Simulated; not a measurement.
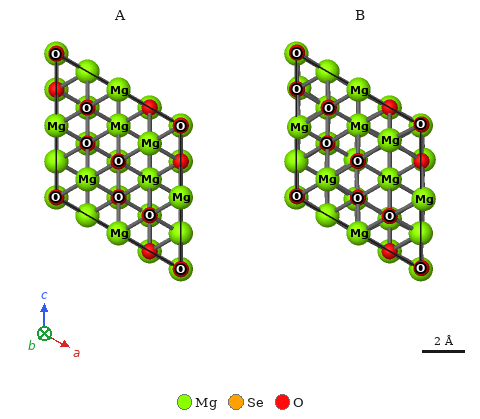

Two geometries of a defect cell of composition Mg$_{16}$SeO$_{15}$, drawn at one scale. One is the start of a relaxation, the other its converged end. Style: ball-and-stick. Shown: the cell of the calculation (origin shifted), along the b axis.

Method: DFT PBE, scalar-relativistic, plane waves, PAW. Settings: plane-wave cutoff 420 eV; k-point mesh 2 × 2 × 2; occupations gaussian; smearing width 0.02 eV; mesh shifted by (0.5, 0.5, 0.5); no spin polarisation; atoms relaxed in a fixed cell; force threshold 0.03 eV/Å; at most 40 steps.

> Which one is relaxed?

Structure B is the relaxed one. After 3 geometry steps the energy has fallen by 3.084 eV per cell of the calculation. The largest force component goes from 5.3 to 0.0024 eV/Å. The largest moves, 0.19 Å, are those of Mg atoms. Largest moves by element: Mg 0.19 Å, O 0.06 Å. Se stays in place. The lattice vectors keep their values. Some distances before and after: Mg–Se 2.127 → 2.321 Å, Mg–O 2.127 → 1.932 Å, Mg–O 2.127 → 2.176 Å, Mg–O 2.127 → 2.083 Å. Bond angles that change, for instance: Mg–O–Mg 90.0° → 97.9°, O–Mg–O 180.0° → 172.1°, Mg–O–Mg 90.0° → 84.8°. Cost: 6.5 s on 8 threads of Arm Neoverse V2 (shared host), peak memory 0.82 GiB.

Limits of the set-up: the periodic images lie only 7.4 Å apart, so the values are limited by the cell's size.
